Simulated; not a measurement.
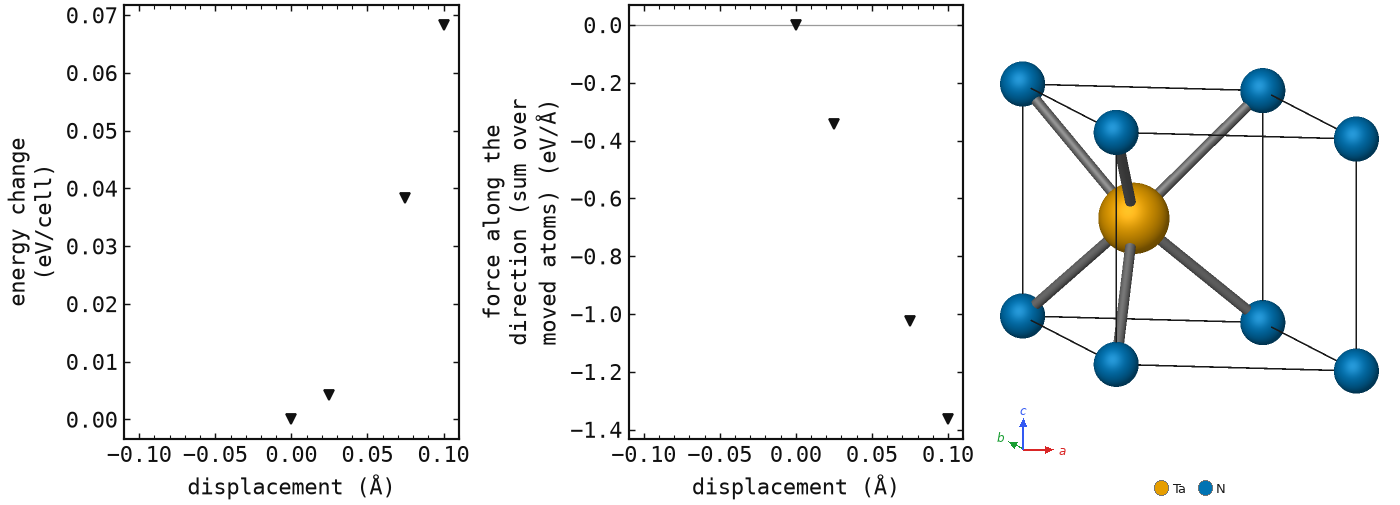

The plot gives the computed energy change and force along the direction (sum over moved atoms) against displacement for TaN, space group P-6m2 (No. 187). The cell is drawn beside the plot.

The given structure:
```
CELL_PARAMETERS angstrom
2.93800 0.00000 0.00000
-1.46900 2.54438 0.00000
0.00000 0.00000 2.88300
ATOMIC_POSITIONS crystal
Ta 0.33333 0.66667 0.50000
N 0.00000 0.00000 0.00000
```

Computed with an electronic-structure code: all atoms of one element of a crystal moved along a line, all else fixed, by plane-wave density functional theory with PAW datasets, free energies less that of the undisturbed cell; scalar-relativistic. Level: r2SCAN, no spin polarisation.

wave cutoff 500 eV; k mesh 18×18×16; occupations Gaussian; smearing width 0.15 eV; k shift (0, 0, 0) (mesh steps); start as given; moved element N; direction (0.5774, 0.5774, 0.5774) (Cartesian unit vector).

The points at displacement −0.100 Å and −0.050 Å are left out of the plot. What values does the calculation give there?

```json
{"displacement (Å)": "-0.100", "energy change (eV/cell)": "0.0699", "force along the direction (sum over moved atoms) (eV/Å)": "1.42"}
{"displacement (Å)": "-0.050", "energy change (eV/cell)": "0.0173", "force along the direction (sum over moved atoms) (eV/Å)": "0.69"}
```

Caveats: reference crystal is not relaxed.

Time and hardware: 6 of the runs behind this (r2SCAN single point; inputs of 2 atoms) took 29 to 87 s of wall time each (median 61 s), on one thread of Arm Neoverse V1 or Intel Xeon 6975P-C (Granite Rapids). Launch command: `dft run input.yaml --threads 1 --pin off --max-ram 2560MiB --backend cpu --events-out ev --progress --plain --runs-dir out`. The hosts were shared, and the program was a development build.
